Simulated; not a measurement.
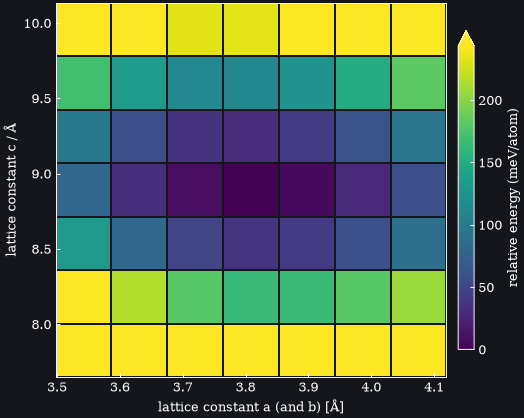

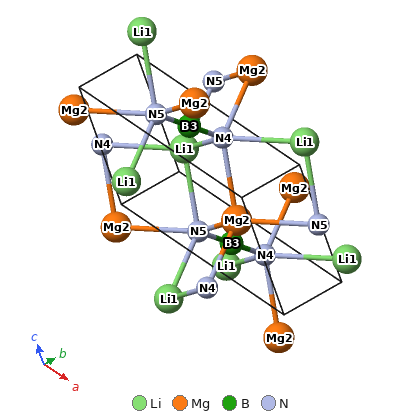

Energy landscape of LiMgBN2 (I-4m2, No. 119; 5 atoms in the cell). 
- The energy is mapped over the lattice constants a and c of the conventional cell.
- Coordinates scanned: (1) lattice constant a (and b); (2) lattice constant c.
- Nothing is relaxed (fractional coordinates fixed).
- The scan uses a 7 × 7 grid.
- Points are written as (first, second).
- All energies are given in meV/atom relative to the lowest grid point.
- All numbers below come from DFT PBE, scalar-relativistic, plane waves, PAW. Settings: cutoff 520 eV, k-mesh 8×8×8, gaussian smearing 0.05 eV, no spin polarisation.

In the figure: one coloured cell a grid point, one colour for all values above the top of the scale. The second picture is the structure at the lowest point

Describe this landscape.

Answer. The lowest grid point is at (3.809 Å, 8.890 Å). No other kind of well shows on this grid. The highest grid point, (3.542 Å, 7.824 Å), lies 534 meV/atom above the lowest. Round the minimum the two coordinates are weakly coupled (coupling 0.10 in units of the two stiffnesses). The gap on the k-mesh is 2.6 eV at the lowest point and runs from 1.9 to 3.3 eV over the map.

Time for the 49 points that were run: 16 min on 1 thread of Intel(R) Xeon(R) Processor @ 2.50GHz (Skylake/Cascade Lake) (shared host).
